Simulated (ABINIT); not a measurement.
## Single-point calculation of GaN

GaN (4 atoms in the cell), computed with Kohn-Sham DFT of a periodic cell, PBE, PseudoDojo NC SR PBE v0.5 standard, no spin polarisation (ABINIT 10.8.3).

The structure derives from an entry of the Crystallography Open Database.

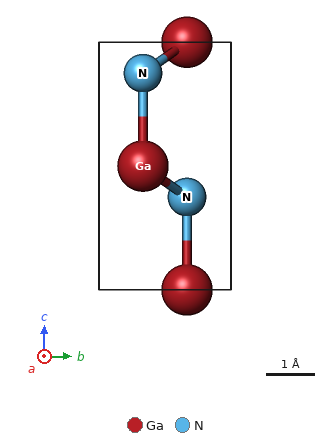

*The structure (ball-and-stick view of the cell of the calculation, along the a axis). An atom can appear more than once, as a periodic image.*

Near neighbours in the periodic cell (some may lie outside the picture): Ga has 4 N at 1.94 to 1.95 Å; N has 4 Ga at 1.94 to 1.95 Å.

## Input
```
pp_dirpath "./"
pseudos "Ga.upf, N.upf"

acell 3*1.0
rprim
     6.0093290763     0.0000000000     0.0000000000
    -3.0046645382     5.2042316397     0.0000000000
     0.0000000000     0.0000000000     9.7623251598
ntypat 2
znucl 31 7
natom 4
typat 1 1 2 2
xred
     0.6666666667     0.3333333333     0.5000000000
     0.3333333333     0.6666666667     0.0000000000
     0.6666666667     0.3333333333     0.8750000000
     0.3333333333     0.6666666667     0.3750000000

ecut 42.0

kptopt 1
ngkpt 10 10 5
nshiftk 1
shiftk 0.0 0.0 0.0

ixc 11

nband 22
occopt 3
tsmear 0.05 eV

nstep 100
tolvrs 1.0e-10

iomode 3
prtwf 0
prtden 0
prteig 0
prtebands 0
enunit 2
```

Command:
```bash
abinit run.abi > log 2>&1
```

## The program's output
```
.Version 10.8.3 of ABINIT
 Symmetries : space group P6_3 m c (#186); Bravais hP (primitive hexag.)
================================================================================
 Values of the parameters that define the memory need of the present run
     intxc =       0    ionmov =       0      iscf =       7    lmnmax =       6
     lnmax =       6     mgfft =      60  mpssoang =       3    mqgrid =    3001
     natom =       4  nloc_mem =       1    nspden =       1   nspinor =       1
    nsppol =       1      nsym =      12    n1xccc =    2501    ntypat =       2
    occopt =       3   xclevel =       2
       mpw =        3986          nfft =       77760          nkpt =          42
================================================================================
================================================================================

--------------------------------------------------------------------------------
------------- Echo of variables that govern the present computation ------------
--------------------------------------------------------------------------------
 -outvars: echo values of preprocessed input variables --------
            acell      1.0000000000E+00  1.0000000000E+00  1.0000000000E+00 Bohr
              amu      6.97230000E+01  1.40067400E+01
             ecut      4.20000000E+01 Hartree
           enunit           2
              ixc          11
         kptrlatt       10    0    0      0   10    0      0    0    5
          kptrlen      4.88116258E+01
            natom           4
            nband          22
            ngfft          36      36      60
             nkpt          42
            nstep         100
             nsym          12
           ntypat           2
           occopt           3
           prtden           0
        prtebands           0
           prteig           0
            prtwf           0
            rprim      6.0093290763E+00  0.0000000000E+00  0.0000000000E+00
                      -3.0046645382E+00  5.2042316397E+00  0.0000000000E+00
                       0.0000000000E+00  0.0000000000E+00  9.7623251598E+00
          spgroup         186
           tolvrs      1.00000000E-10
           tsmear      1.83746611E-03 Hartree
            typat      1  1  2  2
           xangst      1.5899999989E+00  9.1798692737E-01  2.5829999982E+00
                      -1.7639790514E-11  1.8359738547E+00  0.0000000000E+00
                       1.5899999989E+00  9.1798692737E-01  4.5202499969E+00
                      -1.7639790514E-11  1.8359738547E+00  1.9372499987E+00
            xcart      3.0046645381E+00  1.7347438799E+00  4.8811625799E+00
                      -3.3334372990E-11  3.4694877598E+00  0.0000000000E+00
                       3.0046645381E+00  1.7347438799E+00  8.5420345148E+00
                      -3.3334372990E-11  3.4694877598E+00  3.6608719349E+00
             xred      6.6666666667E-01  3.3333333333E-01  5.0000000000E-01
                       3.3333333333E-01  6.6666666667E-01  0.0000000000E+00
                       6.6666666667E-01  3.3333333333E-01  8.7500000000E-01
                       3.3333333333E-01  6.6666666667E-01  3.7500000000E-01
            znucl       31.00000    7.00000

================================================================================

 chkinp: Checking input parameters for consistency.

================================================================================
== DATASET  1 ==================================================================

--- !DatasetInfo
iteration_state: {dtset: 1, }
dimensions: {natom: 4, nkpt: 42, mband: 22, nsppol: 1, nspinor: 1, nspden: 1, mpw: 3986, }
cutoff_energies: {ecut:  42.0, pawecutdg:  -1.0, }
electrons: {nelect:   3.60000000E+01, charge:   0.00000000E+00, occopt:   3.00000000E+00, tsmear:   1.83746611E-03, }
meta: {optdriver: 0, ionmov: 0, optcell: 0, iscf: 7, paral_kgb: 0, }
...

 Exchange-correlation functional for the present dataset will be:
  GGA: Perdew-Burke-Ernzerhof functional - ixc=11
  J.P.Perdew, K.Burke, M.Ernzerhof, PRL 77, 3865 (1996)

 Real(R)+Recip(G) space primitive vectors, cartesian coordinates (Bohr,Bohr^-1):
 R(1)=  6.0093291  0.0000000  0.0000000  G(1)=  0.1664079  0.0960757  0.0000000
 R(2)= -3.0046645  5.2042316  0.0000000  G(2)=  0.0000000  0.1921513  0.0000000
 R(3)=  0.0000000  0.0000000  9.7623252  G(3)=  0.0000000  0.0000000  0.1024346
 Unit cell volume ucvol=  3.0530638E+02 bohr^3
 Angles (23,13,12)=  9.00000000E+01  9.00000000E+01  1.20000000E+02 degrees

 getcut: wavevector=  0.0000  0.0000  0.0000  ngfft=  36  36  60
         ecut(hartree)=     42.000   => boxcut(ratio)=   2.05346

--- Pseudopotential description ------------------------------------------------
- pspini: atom type   1  psp file is ./Ga.upf
12 -101130 2 -1 1902                          pspcod,pspxc,lmax,lloc,mmax
     nproj     2     2     2

- pspini: atom type   2  psp file is ./N.upf
12 -101130 1 -1 1058                          pspcod,pspxc,lmax,lloc,mmax
     nproj     2     2     0

   2.15307798E+03                                ecore*ucvol(ha*bohr**3)
--------------------------------------------------------------------------------

================================================================================

--- !BeginCycle
iteration_state: {dtset: 1, }
solver: {iscf: 7, nstep: 100, nline: 4, wfoptalg: 0, }
tolerances: {tolvrs: 1.00E-10, }
...

     iter   Etot(hartree)      deltaE(h)  residm     vres2
 ETOT  1  -171.22128763205    -1.712E+02 5.171E-01 2.125E+03
 ETOT  2  -173.13223617823    -1.911E+00 5.677E-02 2.867E+03
 ETOT  3  -173.73860123958    -6.064E-01 3.430E-02 1.054E+02
 ETOT  4  -173.74041547403    -1.814E-03 1.813E-02 1.050E+02
 ETOT  5  -173.74994846167    -9.533E-03 5.438E-03 3.811E+01
 ETOT  6  -173.75011113517    -1.627E-04 1.050E-02 3.402E+01
 ETOT  7  -173.75232138167    -2.210E-03 9.078E-03 2.602E+01
 ETOT  8  -173.75486106867    -2.540E-03 6.756E-03 1.678E+01
 ETOT  9  -173.75930187888    -4.441E-03 1.786E-03 5.558E-01
 ETOT 10  -173.75945225068    -1.504E-04 8.426E-04 1.924E-02
 ETOT 11  -173.75945755096    -5.300E-06 2.108E-04 3.796E-05
 ETOT 12  -173.75945756430    -1.334E-08 2.057E-04 2.403E-07
 ETOT 13  -173.75945756436    -5.062E-11 2.425E-05 1.032E-08
 ETOT 14  -173.75945756436    -1.450E-12 4.936E-05 1.065E-09
 ETOT 15  -173.75945756436     1.222E-12 8.892E-06 2.449E-11

 At SCF step   15       vres2   =  2.45E-11 < tolvrs=  1.00E-10 =>converged.

 Cartesian components of stress tensor (hartree/bohr^3)
  sigma(1 1)= -2.30311857E-04  sigma(3 2)=  0.00000000E+00
  sigma(2 2)= -2.30311856E-04  sigma(3 1)=  0.00000000E+00
  sigma(3 3)= -3.02767358E-04  sigma(2 1)=  2.19707234E-13

--- !ResultsGS
iteration_state: {dtset: 1, }
comment   : Summary of ground state results
lattice_vectors:
- [  6.0093291,   0.0000000,   0.0000000, ]
- [ -3.0046645,   5.2042316,   0.0000000, ]
- [  0.0000000,   0.0000000,   9.7623252, ]
lattice_lengths: [   6.00933,    6.00933,    9.76233, ]
lattice_angles: [ 90.000,  90.000, 120.000, ] # degrees, (23, 13, 12)
lattice_volume:   3.0530638E+02
convergence: {deltae:  1.222E-12, res2:  2.449E-11, residm:  8.892E-06, diffor: null, }
etotal    :  -1.73759458E+02
entropy   :   0.00000000E+00
fermie    :   2.39337465E-01
cartesian_stress_tensor: # hartree/bohr^3
- [ -2.30311857E-04,   2.19707234E-13,   0.00000000E+00, ]
- [  2.19707234E-13,  -2.30311856E-04,   0.00000000E+00, ]
- [  0.00000000E+00,   0.00000000E+00,  -3.02767358E-04, ]
pressure_GPa:   7.4866E+00
xred      :
- [  6.6667E-01,   3.3333E-01,   5.0000E-01, Ga]
- [  3.3333E-01,   6.6667E-01,   0.0000E+00, Ga]
- [  6.6667E-01,   3.3333E-01,   8.7500E-01,  N]
- [  3.3333E-01,   6.6667E-01,   3.7500E-01,  N]
cartesian_forces: # hartree/bohr
- [  1.79231005E-28,  -1.03479069E-28,  -2.67492594E-03, ]
- [  1.79231005E-28,  -1.03479069E-28,  -2.67492594E-03, ]
- [ -5.37693015E-28,   3.10437207E-28,   2.67492594E-03, ]
- [  1.79231005E-28,  -1.03479069E-28,   2.67492594E-03, ]
force_length_stats: {min:   2.67492594E-03, max:   2.67492594E-03, mean:   2.67492594E-03, }
...

 Integrated electronic density in atomic spheres:
 ------------------------------------------------
 Atom  Sphere_radius  Integrated_density
    1        2.00000         10.90241641
    2        2.00000         10.90241641
    3        2.00000          5.26002277
    4        2.00000          5.26002277
================================================================================

 ----iterations are completed or convergence reached----

 Mean square residual over all n,k,spin=   18.514E-09; max=  88.923E-07
 reduced coordinates (array xred) for    4 atoms
       0.666666666667      0.333333333333      0.500000000000
       0.333333333333      0.666666666667      0.000000000000
       0.666666666667      0.333333333333      0.875000000000
       0.333333333333      0.666666666667      0.375000000000
 rms dE/dt=  1.5077E-02; max dE/dt=  2.6123E-02; dE/dt below (all hartree)
    1       0.000000000000      0.000000000000      0.026123236730
    2       0.000000000000      0.000000000000      0.026123236730
    3       0.000000000000     -0.000000000000     -0.026103756954
    4       0.000000000000      0.000000000000     -0.026103756954

 cartesian coordinates (angstrom) at end:
    1      1.58999999890987     0.91798692737376     2.58299999824324
    2     -0.00000000001764     1.83597385474752     0.00000000000000
    3      1.58999999890987     0.91798692737376     4.52024999692566
    4     -0.00000000001764     1.83597385474752     1.93724999868243

 cartesian forces (hartree/bohr) at end:
    1      0.00000000000000    -0.00000000000000    -0.00267492594385
    2      0.00000000000000    -0.00000000000000    -0.00267492594385
    3     -0.00000000000000     0.00000000000000     0.00267492594385
    4      0.00000000000000    -0.00000000000000     0.00267492594385
 frms,max,avg= 1.5443692E-03 2.6749259E-03   0.000E+00  0.000E+00 -9.977E-07 h/b

 cartesian forces (eV/Angstrom) at end:
    1      0.00000000000000    -0.00000000000000    -0.13755022247220
    2      0.00000000000000    -0.00000000000000    -0.13755022247220
    3     -0.00000000000000     0.00000000000000     0.13755022247220
    4      0.00000000000000    -0.00000000000000     0.13755022247220
 frms,max,avg= 7.9414658E-02 1.3755022E-01   0.000E+00  0.000E+00 -5.130E-05 e/A
 length scales=  1.000000000000  1.000000000000  1.000000000000 bohr
              =  0.529177210544  0.529177210544  0.529177210544 angstroms
 Fermi (or HOMO) energy (hartree) =   0.23934   Average Vxc (hartree)=  -0.43328
 Eigenvalues (hartree) for nkpt=  42  k points:
 kpt#   1, nband= 22, wtk=  0.00200, kpt=  0.0000  0.0000  0.0000 (reduced coord)
  -0.38839   -0.35534   -0.29813   -0.29738   -0.29738   -0.29510   -0.29510   -0.28833
  -0.28833   -0.28461   -0.28461   -0.23663   -0.06086    0.16222    0.16222    0.19890
   0.20111    0.20111    0.27486    0.36057    0.54165    0.56754
      occupation numbers for kpt#   1
   2.00000    2.00000    2.00000    2.00000    2.00000    2.00000    2.00000    2.00000
   2.00000    2.00000    2.00000    2.00000    2.00000    2.00000    2.00000    2.00000
   2.00000    2.00000    0.00000    0.00000    0.00000    0.00000
 prteigrs : prtvol=0 or 1, do not print more k-points.

 Fermi (or HOMO) energy (eV) =   6.51270   Average Vxc (eV)= -11.79018
 Eigenvalues (   eV  ) for nkpt=  42  k points:
 kpt#   1, nband= 22, wtk=  0.00200, kpt=  0.0000  0.0000  0.0000 (reduced coord)
 -10.56876   -9.66920   -8.11255   -8.09221   -8.09221   -8.03005   -8.03005   -7.84599
  -7.84599   -7.74459   -7.74459   -6.43899   -1.65602    4.41419    4.41419    5.41238
   5.47244    5.47244    7.47932    9.81164   14.73896   15.44367
 prteigrs : prtvol=0 or 1, do not print more k-points.

--- !EnergyTerms
iteration_state     : {dtset: 1, }
comment             : Components of total free energy in Hartree
kinetic             :  1.40320450775661E+02
hartree             :  4.35830378256969E+01
xc                  : -4.81550242158351E+01
Ewald energy        : -1.17003474184010E+02
psp_core            :  7.05218804907997E+00
local_psp           : -1.20700879808686E+02
non_local_psp       : -7.88557560062606E+01
internal            : -1.73759457564354E+02
'-kT*entropy'       : -1.26267191196543E-12
total_energy        : -1.73759457564355E+02
total_energy_eV     : -4.72823571367581E+03
band_energy         : -6.04514677476406E+00
...

 Cartesian components of stress tensor (hartree/bohr^3)
  sigma(1 1)= -2.30311857E-04  sigma(3 2)=  0.00000000E+00
  sigma(2 2)= -2.30311856E-04  sigma(3 1)=  0.00000000E+00
  sigma(3 3)= -3.02767358E-04  sigma(2 1)=  2.19707234E-13

-Cartesian components of stress tensor (GPa)         [Pressure=  7.4866E+00 GPa]
- sigma(1 1)= -6.77600877E+00  sigma(3 2)=  0.00000000E+00
- sigma(2 2)= -6.77600875E+00  sigma(3 1)=  0.00000000E+00
- sigma(3 3)= -8.90772321E+00  sigma(2 1)=  6.46401000E-09

== END DATASET(S) ==============================================================
================================================================================

 -outvars: echo values of variables after computation  --------
            acell      1.0000000000E+00  1.0000000000E+00  1.0000000000E+00 Bohr
           etotal     -1.7375945756E+02
            fcart      1.7923100492E-28 -1.0347906894E-28 -2.6749259439E-03
                       1.7923100492E-28 -1.0347906894E-28 -2.6749259439E-03
                      -5.3769301477E-28  3.1043720682E-28  2.6749259439E-03
                       1.7923100492E-28 -1.0347906894E-28  2.6749259439E-03
            rprim      6.0093290763E+00  0.0000000000E+00  0.0000000000E+00
                      -3.0046645382E+00  5.2042316397E+00  0.0000000000E+00
                       0.0000000000E+00  0.0000000000E+00  9.7623251598E+00
           strten     -2.3031185692E-04 -2.3031185625E-04 -3.0276735787E-04
                       0.0000000000E+00  0.0000000000E+00  2.1970723411E-13
           xangst      1.5899999989E+00  9.1798692737E-01  2.5829999982E+00
                      -1.7639790514E-11  1.8359738547E+00  0.0000000000E+00
                       1.5899999989E+00  9.1798692737E-01  4.5202499969E+00
                      -1.7639790514E-11  1.8359738547E+00  1.9372499987E+00
             xred      6.6666666667E-01  3.3333333333E-01  5.0000000000E-01
                       3.3333333333E-01  6.6666666667E-01  0.0000000000E+00
                       6.6666666667E-01  3.3333333333E-01  8.7500000000E-01
                       3.3333333333E-01  6.6666666667E-01  3.7500000000E-01
 Calculation completed.
```

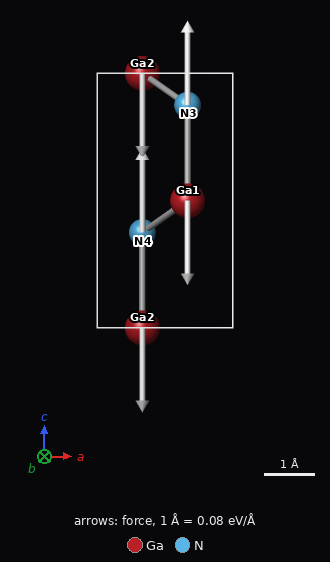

*Forces on the atoms as white arrows (ball-and-stick view of the cell of the calculation, along the b axis; atoms are numbered from 1 in the order of the input).*

The largest act on Ga1, Ga2 (0.14 eV/Å); N3, N4 (0.14 eV/Å). The geometry is not a stationary point of this energy.

## Summary

- outcome: converged
- space group (tolerance 0.01 Å): P6₃mc (186)
- electrons treated: 36
- free energy: −4728.2357 eV
- Fermi energy: 6.513 eV
- gap on the k-point mesh: 2.01 eV
- pressure: 7.49 GPa
- largest force (length of the vector): 0.138 eV/Å
- hardware: 1 thread of Arm Neoverse V1, 24 GiB of memory available, shared host
- wall time: 2.7 min
- peak memory: 0.13 GiB

The cell is under a pressure of 7.5 GPa at this level, so it is not at its volume of zero pressure.
